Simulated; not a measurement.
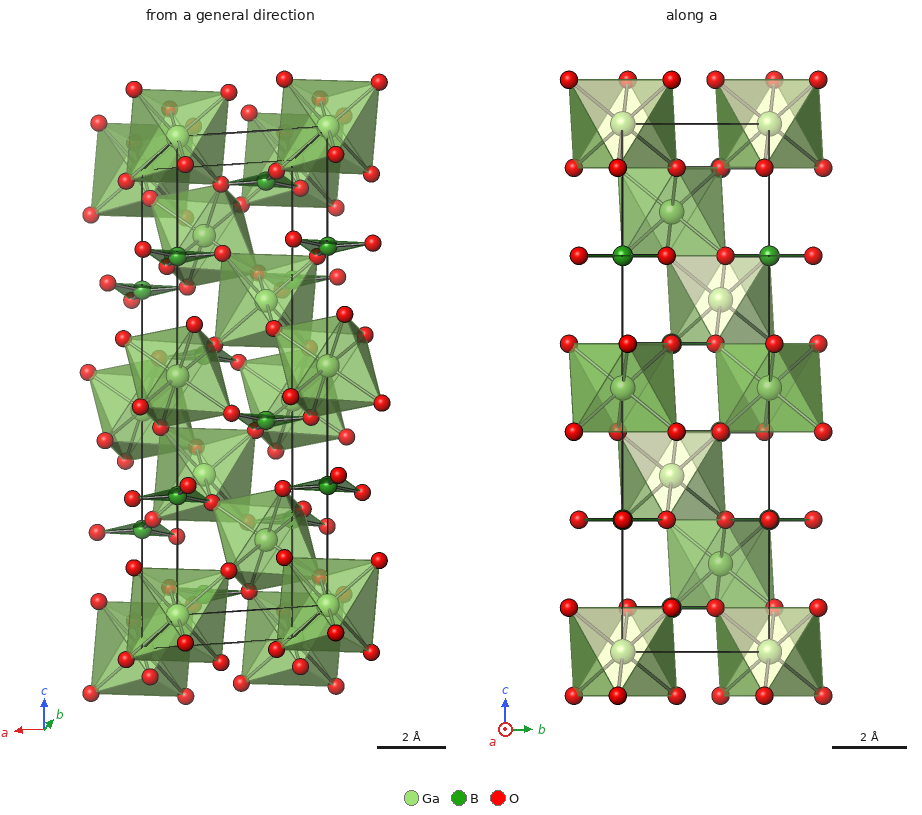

We look at a polyhedral model of the crystal from a general direction and along the a axis. The edges of the conventional unit cell are marked. A few atoms beyond the faces are included.

The composition is GaBO3.

> How is Ga coordinated?

Six O in an octahedral arrangement at about 2.0 Å.

> What is the topology of the bonding, in broad terms?

The bonds build a three-dimensional framework.

> Name the polyhedra and say how they connect.

The polyhedra are BO3 triangles and GaO6 octahedra; they share corners.

The starting point was a measured structure from the Crystallography Open Database. A relaxation with DFT, PBE, plane waves, PAW gave the geometry drawn.

The PBE relaxation behind this (10 atoms in its input) needed 25 s (wall time) on 2 threads of AMD EPYC 7R13 (Zen 3), with a peak memory of 0.67 GiB. The host was shared with other jobs. The program was a development build.
